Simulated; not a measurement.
Single-point calculation, with input and output: CsBe$_{2}$BO$_{3}$F$_{2}$

CsBe$_{2}$BO$_{3}$F$_{2}$ (R32, 9 atoms in the cell), computed with DFT LDA, scalar-relativistic, plane waves, PAW, no spin polarisation.

The structure derives from an entry of the Crystallography Open Database. Figures and captions count atoms from 1; the log counts them from 0 in places.

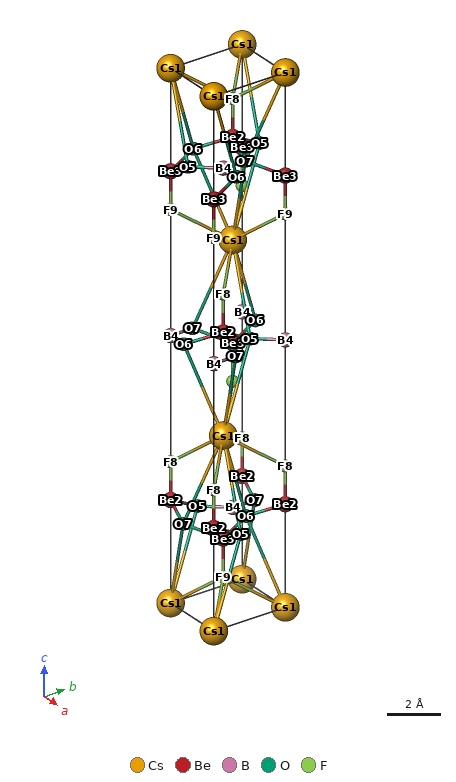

The structure as given in the input (ball-and-stick view of the cell 3 times as large as that of the calculation, set on its symmetry axes, seen slightly off an axis; atoms are numbered from 1 in the order of the input).

Key numbers:

```tsv
quantity	value
outcome	converged
space group (tolerance 0.01 Å)	R32 (155)
electrons treated	48
free energy	−9097.3616 eV
Fermi energy	4.775 eV
gap on the k-point mesh	5.75 eV
pressure	−2.91 GPa
largest force (length of the vector)	0.224 eV/Å
hardware	2 threads of Arm Neoverse N1, 98 GiB of memory available, shared host
wall time	2.6 min (CPU time 5.2 min)
peak memory	0.78 GiB
```

Remarks:

The program warns: the k-point mesh lowers the symmetry that the run can use.

The input:
```yaml
crystal:
  lattice:
    - [-2.22875, 3.8603082374, 0.0]
    - [-4.4575, 0.0, 0.0]
    - [-2.22875, 1.2867694125, 7.1033333333]
  atoms:
    - { symbol: Cs, position: [0.0, 0.0, 0.0] }
    - { symbol: Be, position: [0.807266667, 0.807266667, 0.5782] }
    - { symbol: Be, position: [0.192733333, 0.192733333, 0.4218] }
    - { symbol: B, position: [0.5, 0.5, 0.5] }
    - { symbol: O, position: [0.1929, 0.8071, 0.5] }
    - { symbol: O, position: [0.5, 0.1929, 0.5] }
    - { symbol: O, position: [0.8071, 0.5, 0.5] }
    - { symbol: F, position: [0.735676667, 0.735676667, 0.79297] }
    - { symbol: F, position: [0.264323333, 0.264323333, 0.20703] }
basis:
  ecutwfc: 420
  fft_grid_basis: typed
kpoints:
  mp_grid: { grid: [9, 9, 8] }
hamiltonian:
  xc: lda
  pseudopotentials: { kind: paw }
scf:
  occupations: { method: gaussian, width: 0.05 }
output:
  forces: true
  stress: true
  eigenvalues: true
  bader: true
  write_density: true
  volumetric_format: npy
  elf: true
```

Launch command:
```bash
dft run input.yaml --threads 2 --pin off --max-ram 4096MiB --backend cpu --events-out ev --progress --plain --runs-dir out
```

Output:
```
Warning: crystal.symmetry: narrowed to the stabiliser of the k-point mesh — unitary ops 6 → 2; excluded 4 operations that carry a point of the 9×9×8 mesh (shift [0, 0, 0]) off the mesh (the run samples exactly the mesh kpoints.mp_grid names, as under crystal.symmetry.detect: false, and its converged state has the mesh's symmetry, not the crystal's; ε∞, the Born charges and the force constants of a linear response (`dielectric:` by the response, `phonons.method: dfpt`) are averaged over those of the crystal's operations that the state keeps within a tolerance, where `mesh_tensors`, `unaveraged_element` or `gamma_mean_max_change_ev_ang2` stands beside them; a row that `dielectric.field_direction` solves alone is averaged likewise, with nothing beside; a Γ-centred mesh of equal divisions is mapped onto itself by every operation and keeps the whole group, as does a half-shifted one under kpoints.further_shifts: images)
Engine: dft, aarch64-unknown-linux-gnu
Pseudopotentials: kind: paw
Pseudopotential: Cs, paw, valence charge 9, recommended cutoff 420 eV (normal), Cs.paw
Pseudopotential: Be, paw, valence charge 2, recommended cutoff 420 eV (normal), Be.paw
Pseudopotential: B, paw, valence charge 3, recommended cutoff 420 eV (normal), B.paw
Pseudopotential: O, paw, valence charge 6, recommended cutoff 420 eV (normal), O.paw
Pseudopotential: F, paw, valence charge 7, recommended cutoff 420 eV (normal), F.paw
Functional definition: SPW92
  exchange = slater_x
  correlation = pw_c
Crystal: 9 atoms, lattice volume = 122.229 Å³
Basis set: ecut = 420 eV, 2423 PW (Γ)
Bands: 33, of which v1, the nominal top of the filled ones, is band 24 counted from 1 (23 counted from 0)
Symmetry: 2 space group operations
k-points: 185 of 648 (time reversal used)
Non-local potential: Cs, projectors of the file, l = 0: 3, l = 1: 2, l = 2: 2, l = 3: 2
Non-local potential: Be, projectors of the file, l = 0: 2, l = 1: 2, l = 2: 1
Non-local potential: B, projectors of the file, l = 0: 2, l = 1: 2, l = 2: 1
Non-local potential: O, projectors of the file, l = 0: 2, l = 1: 2, l = 2: 1
Non-local potential: F, projectors of the file, l = 0: 2, l = 1: 2, l = 2: 1
PAW form: soft (Blöchl's): semilocal exchange-correlation on the pseudo side does not see the compensation charge
PAW frozen core: Cs, regenerated for the run's functional, and the local potential with it (the file was generated under x = pbe(κ = 0.804, μ = 0.2195149727645171), c = pbe(β = 0.06672455060314922))
PAW frozen core: Be, regenerated for the run's functional, and the local potential with it (the file was generated under x = pbe(κ = 0.804, μ = 0.2195149727645171), c = pbe(β = 0.06672455060314922))
PAW frozen core: B, regenerated for the run's functional, and the local potential with it (the file was generated under x = pbe(κ = 0.804, μ = 0.2195149727645171), c = pbe(β = 0.06672455060314922))
PAW frozen core: O, regenerated for the run's functional, and the local potential with it (the file was generated under x = pbe(κ = 0.804, μ = 0.2195149727645171), c = pbe(β = 0.06672455060314922))
PAW frozen core: F, regenerated for the run's functional, and the local potential with it (the file was generated under x = pbe(κ = 0.804, μ = 0.2195149727645171), c = pbe(β = 0.06672455060314922))
PAW one-centre angular grid: Cs, 194 points (default); XC on 64 Gauss nodes
PAW one-centre angular grid: Be, 110 points (default); XC on 64 Gauss nodes
PAW one-centre angular grid: B, 110 points (default); XC on 64 Gauss nodes
PAW one-centre angular grid: O, 110 points (default); XC on 64 Gauss nodes
PAW one-centre angular grid: F, 110 points (default); XC on 64 Gauss nodes
Initial density: superposition of atomic densities (neutral atoms: chi_scale 0, normalization atom), corrected by the library's trained network
Initial wavefunctions: pseudopotential atomic-orbital guess
Functional: x = slater, c = lda
SCF iter   1: F=—  HF=-9097.425968 eV  |F-HF|=—  |Δ(HF+E_count)|=         —  Δρ=1.40e-2  dr2=2.04e-1  ethr=1.77e-3  ⟨swp⟩=8.1  Hψ=33642  notcnv=0  defer=126
preconditioner: auto → Resta (q_TF=auto, 2.335 Å⁻¹)  ε∞=3.1  [insulator: Δε(μ)=5.388 eV  Ē_g=16.064 eV  σ=0.050 eV  W_gap=1.00  n_scr=28 (ndim 8)  ℏωp=23.3 eV  f_vac=0.126  D(μ)=0.00/eV (n_scr^D=0)  ε∞_Penn≈3.1]
SCF iter   2: F=—  HF=-9097.367120 eV  |F-HF|=—  |Δ(HF+E_count)|=   5.88e-2  Δρ=3.97e-3  dr2=1.30e-2  ethr=4.24e-4  ⟨swp⟩=2.4  Hψ=12308  notcnv=0  defer=428
SCF iter   3: F=—  HF=-9097.363582 eV  |F-HF|=—  |Δ(HF+E_count)|=   3.54e-3  Δρ=1.64e-3  dr2=4.94e-3  ethr=2.71e-5  ⟨swp⟩=2.4  Hψ=9517  notcnv=0  defer=428
SCF iter   4: F=—  HF=-9097.362181 eV  |F-HF|=—  |Δ(HF+E_count)|=   1.40e-3  Δρ=1.15e-3  dr2=1.72e-3  ethr=1.03e-5  ⟨swp⟩=2.8  Hψ=10506  notcnv=0  defer=428
SCF iter   5: F=—  HF=-9097.361630 eV  |F-HF|=—  |Δ(HF+E_count)|=   5.51e-4  Δρ=1.65e-4  dr2=1.13e-4  ethr=3.59e-6  ⟨swp⟩=2.0  Hψ=9018  notcnv=0  defer=428
SCF iter   6: F=—  HF=-9097.361605 eV  |F-HF|=—  |Δ(HF+E_count)|=   2.51e-5  Δρ=3.84e-5  dr2=3.95e-6  ethr=2.36e-7  ⟨swp⟩=2.2  Hψ=8120  notcnv=0  defer=428
SCF iter   7: F=—  HF=-9097.361602 eV  |F-HF|=—  |Δ(HF+E_count)|=   2.60e-6  Δρ=7.72e-6  dr2=8.20e-8  ethr=2.08e-10  ⟨swp⟩=11.8  Hψ=35799  notcnv=0
SCF iter   8: F=-9097.361602 eV  HF=-9097.361602 eV  |F-HF|=2.08e-9  |Δ(HF+E_count)|=   8.43e-8  Δρ=1.40e-6  dr2=2.78e-9  ethr=1.71e-10  ⟨swp⟩=2.5  Hψ=21701  notcnv=0
SCF 1 converged in 8 iterations: F = -9097.361602 eV  dr2 = 2.78e-9
  greatest PAW one-centre occupation: 0.927 electrons in one spin orbital (limit 2), on the Cs atom at site 0 (counted from 0), in its partial waves of l = 0
SCF converged after 8 iterations
Free energy (F): -9097.361602 eV
Harris-Foulkes:  -9097.361602 eV  (|F-HF|=2.08e-9)
Internal energy: -9097.361602 eV  (E = F + TS)
E sigma→0 (E₀):  -9097.361602 eV
Fermi energy:    4.775225 eV
--- Per-component energies (eV) ---
  E_band       = -233.434601
  E_kinetic    = 1175.926653
  E_local      = -3419.567639  (includes V_loc(G=0)·N_el)
  E_nonlocal   = 357.369694
  E_hartree    = 1309.727063
  E_xc         = -617.920114
  E_vxc        = -688.529329  (∫ρ·V_xc dr)
  E_paw        = -5905.903879  (= ΣΔE_a)
  E_vpaw       = -278.099279  (= ΣTr[D̂ρ^β])
  E_aug_tail   = 0.011967  (compensation charges beyond the density's cutoff)
  E_ewald      = -1997.899579
  E_core_change = 0.894233  (= ΣΔE_core)
  E_smearing   = -0.000000  (= −TS)
  E_closure    = 0.000000  (closes the sum)
  Σ components = -9097.361602   (vs F -9097.361602, Δ=0.00e0)
--- Forces (eV/Å), atoms counted from 1 ---
  atom   1  Cs     0.00000028     0.00000049    -0.00000000
  atom   2  Be     0.00000094     0.00000218    -0.13489641
  atom   3  Be     0.00000142     0.00000190     0.13489641
  atom   4  B      0.00000497     0.00000861    -0.00000000
  atom   5  O     -0.11194165    -0.19388863     0.00000000
  atom   6  O      0.22386769     0.00000318    -0.00000664
  atom   7  O     -0.11193109     0.19387669     0.00000664
  atom   8  F     -0.00000001    -0.00000219     0.00670004
  atom   9  F     -0.00000189    -0.00000110    -0.00670004
  max |Σ_I F_I| component: 1.14e-6 eV/Å
--- Stress (GPa, compression-positive) ---
       -3.158063       0.000043       0.000075
        0.000043      -3.158014      -0.000043
        0.000075      -0.000043      -2.406935
  P = ⅓ Tr σ = -2.9077 GPa (-29.077 kbar)
--- Band table (eV; the first three rows and the last of 185) ---
  k-point 0: bands = ["-18.3459", "-18.2101", "-16.5563", "-15.9936", "-14.5969", "-14.5969", "-4.1220", "-3.7886", "-3.7886", "-2.9849", "-2.7199", "-2.7199", "-2.3873", "-1.0282", "-0.5463", "-0.1621", "-0.1621", "-0.0106", "0.2389", "0.2389", "1.2020", "1.2020", "1.8797", "1.8797", "7.6496", "9.7036", "9.7742", "11.0771", "11.0771", "12.0140", "12.6860", "12.6860", "14.0939"]
  k-point 1: bands = ["-18.3415", "-18.2151", "-16.5556", "-15.9939", "-14.5969", "-14.5969", "-4.1220", "-3.7910", "-3.7895", "-2.9739", "-2.7174", "-2.7116", "-2.3957", "-1.0056", "-0.5546", "-0.2431", "-0.1344", "-0.0431", "0.1748", "0.3669", "1.1574", "1.2247", "1.8766", "1.8881", "7.7496", "9.5869", "9.9304", "11.0318", "11.1130", "11.7343", "12.6483", "12.7476", "14.0482"]
  k-point 2: bands = ["-18.3290", "-18.2288", "-16.5538", "-15.9944", "-14.5969", "-14.5969", "-4.1218", "-3.7954", "-3.7933", "-2.9459", "-2.7056", "-2.6973", "-2.4175", "-0.9439", "-0.5784", "-0.3152", "-0.2077", "-0.1256", "0.2377", "0.4730", "1.1130", "1.2181", "1.8805", "1.8969", "8.0278", "9.4855", "10.1112", "11.0037", "11.1176", "11.1709", "12.6454", "12.7956", "13.8060"]
  k-point 184: bands = ["-18.2269", "-18.2228", "-16.0863", "-16.0416", "-15.1527", "-14.8212", "-4.2770", "-3.4785", "-3.0946", "-3.0814", "-2.8551", "-2.4019", "-1.8725", "-1.3913", "-1.1058", "-0.7262", "-0.3719", "0.2863", "0.3445", "0.7022", "0.7138", "1.2346", "1.4145", "1.6260", "8.8000", "10.3289", "10.4567", "10.6016", "11.1070", "12.1166", "12.6600", "13.5363", "14.1131"]
--- Bader charges: 9 sites ---
  site symbol  charge [e]  shift [e]
     0     Cs      0.9161     0.0000
     1     Be      1.7335     0.0004
     2     Be      1.7335     0.0004
     3      B      2.3344     0.0005
     4      O     -1.6437     0.0000
     5      O     -1.6437     0.0000
     6      O     -1.6437     0.0000
     7      F     -0.8932     0.0001
     8      F     -0.8932     0.0001
  estimated error of the sums over rays = 3.6e-4 e
```

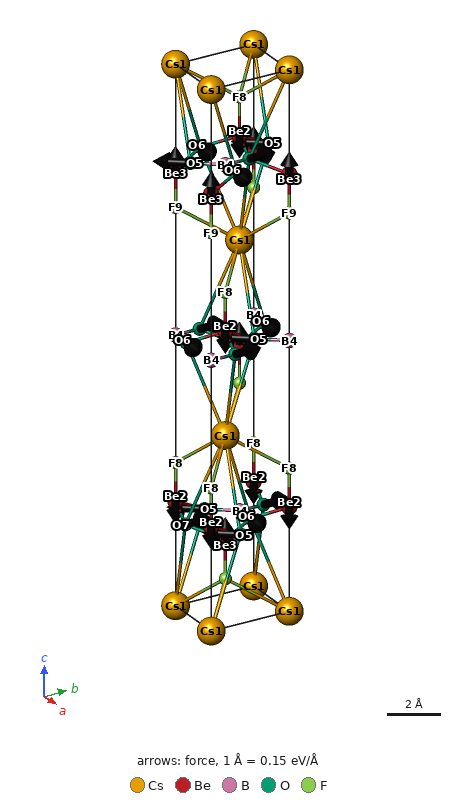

Forces on the atoms as black arrows (ball-and-stick view of the cell 3 times as large as that of the calculation, set on its symmetry axes, seen slightly off an axis; atoms are numbered from 1 in the order of the input); the smallest are left out. The largest act on all 3 O atoms (0.22 eV/Å); Be2, Be3 (0.13 eV/Å). The geometry is not a stationary point of this energy.

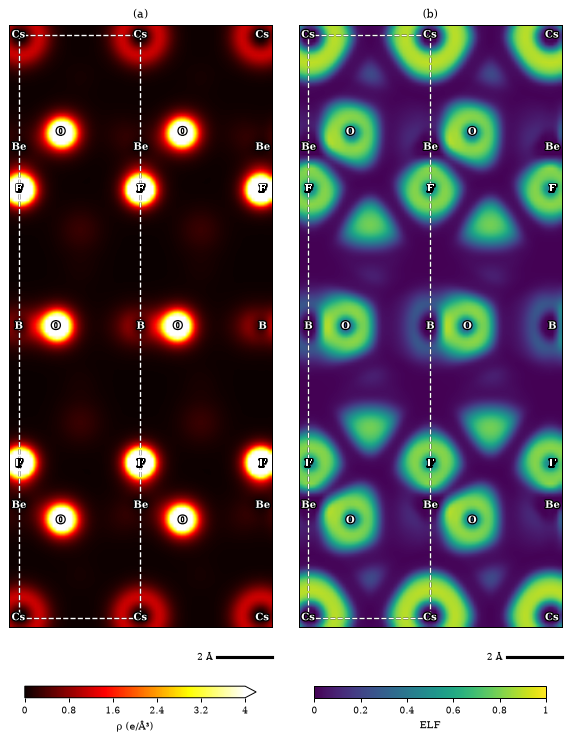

(a) valence electron density; (b) ELF on the (010) plane of the conventional cell. Atoms in the plane: Cs, Be, B, O and F. B–O (1.37 Å): ρ at the midpoint is about 2.1 e/Å³; the ELF peaks at about 0.90 between the atoms, which marks a shared but strongly polarised pair. Be–F (1.53 Å): ρ is about 1.1 e/Å³ halfway; the ELF is about 0.85 at the midpoint. Cs–O (3.87 Å): ρ at the midpoint is about 0.03 e/Å³; the ELF is about 0 at the midpoint (two separate closed shells). Away from the nuclei the density in this plane falls to 0.004 e/Å³ at its lowest. The strong features right at Cs lie inside the PAW spheres (semicore, d or f shells) and say nothing about bonding. The plotted fields are those of the smooth pseudo-waves, so they aren't physical inside the PAW spheres.
